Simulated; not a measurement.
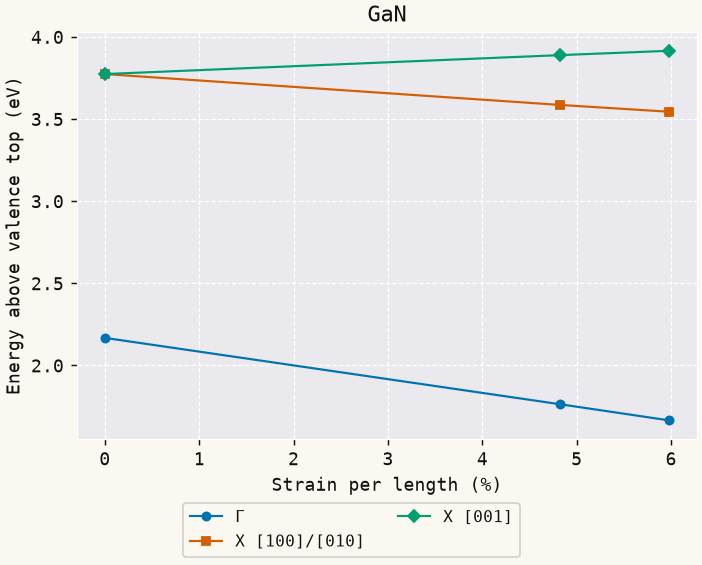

Lowest conduction level at each named k point, counted from the valence-band top at Γ.

System: zincblende GaN, space group F-43m, 2 atoms in the primitive cell, relaxed with r2SCAN; unstrained, cubic a = 4.498 Å. The cell is strained along z with the other two lengths held; symmetry fixes the atoms. Points keep the names of the unstrained cell; those that the strain makes unlike carry their directions on the cubic axes x, y, z. r2SCAN, built-in PAW set, no spin polarisation, no spin-orbit coupling, 10×10×10 k mesh, 500 eV cutoff.

> How does the strain split the X points of the conduction band?

Unstrained, the X points are equivalent. At +5.98 % the lowest conduction level is 3.54 eV at X [100]/[010] and 3.92 eV at X [001] above the valence top, a splitting of 0.37 eV, or 62 meV for each 1 % of strain on average.

> Which of these conduction levels is lowest, and does that change?

The lowest is the one at Γ, over the whole range, so among these points the gap stays direct.

The values:
```
 strain  Γ (eV)  X [100]/[010] (eV)  X [001] (eV)
    0 %    2.17                3.77          3.77
+4.82 %    1.76                3.59          3.89
+5.98 %    1.67                3.54          3.92
```

The strain splits the threefold valence top at Γ, and levels count from its highest part. The PAW data sets were made with another functional. LDA, GGA and most meta-GGA functionals understate gaps. The usual form of GaN is wurtzite.

Time and hardware: 3 timed runs behind this (r2SCAN single point; inputs of 2 atoms) took 1.1 to 4.1 s of wall time each, on 4 threads of Arm Neoverse N1 or Arm Neoverse V2. Launch command of the longest: `dft run input.yaml --threads 4 --pin off --max-ram 3686MiB --backend cpu --events-out ev --progress --plain --runs-dir out`. The hosts were shared, and the program was a development build.
